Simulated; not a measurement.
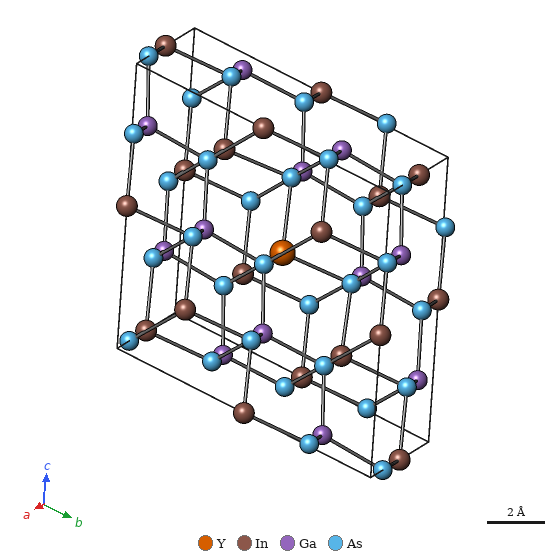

Ball-and-stick drawing of the structure, looking slightly off an axis. The supercell is drawn as a box. The host is InGaAs2, in a cell of 32 sites, and the cell is neutral.

**How does this supercell depart from the perfect host?**

Yttrium on an indium site (a substitutional impurity). It is bonded to four As in a distorted tetrahedral arrangement at about 2.8 Å.

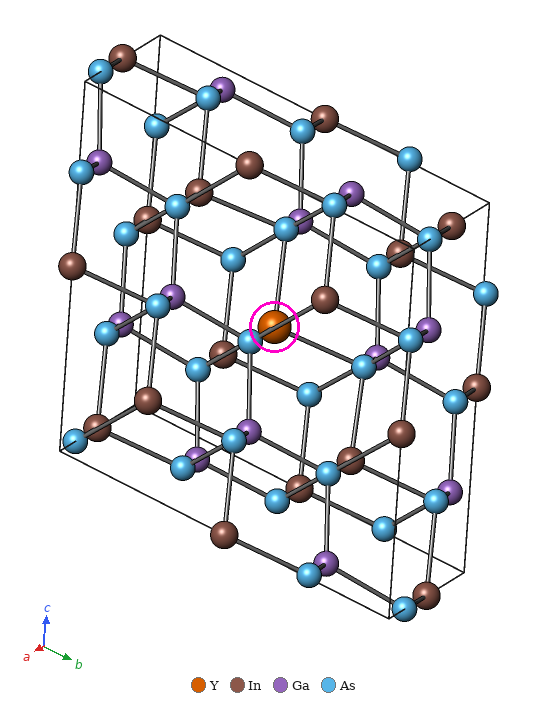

The same cell with a ring at the defect's site.

The atoms were relaxed in the host's cell with DFT PBE, scalar-relativistic, plane waves, PAW.

Cost: the PBE relaxation behind this took 3 min of wall time on 4 threads of Intel Xeon Platinum 8488C (Sapphire Rapids). Shared machine; development build.
